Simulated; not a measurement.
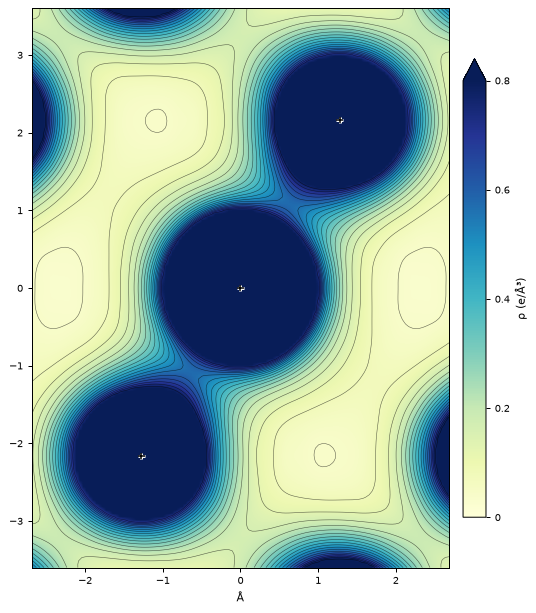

The valence charge density (pseudo) on a plane through atoms (crosses mark nuclei in the plane).

Level of theory: DFT PBE+D3(BJ), scalar-relativistic, plane waves, PAW.

Candidates:
A. Mo (slab), a = 8.13 Å, b = 8.13 Å, c = 26.49 Å, α = 90.00°, β = 90.00°, γ = 109.47°. Not relaxed (largest force component 1.1 eV/Å); computed without spin polarisation.
B. PtSe$_{2}$, a = 3.75 Å, b = 3.75 Å, c = 4.67 Å, α = 90.00°, β = 90.00°, γ = 120.00°. Space group P-3m1; computed pressure about 3 GPa in this cell.
C. Mo$_{27}$H$_{4}$C$_{2}$O$_{2}$ (slab), a = 8.13 Å, b = 8.13 Å, c = 26.48 Å, α = 90.00°, β = 90.00°, γ = 109.47°. Computed without spin polarisation.

**Which candidate gave the map?**

Candidate B: PtSe$_{2}$ on the (110) plane of the conventional cell, which holds Pt and Se. Pt–Se (2.51 Å): ρ at the midpoint is about 0.57 e/Å³.

Time and hardware: 3 timed runs behind this (inputs of 3 to 35 atoms) took 34 s to 19 min of wall time each, on 1 to 8 threads of Intel Xeon Platinum 8488C (Sapphire Rapids). The hosts were shared, so the times are rough. The program was a development build.
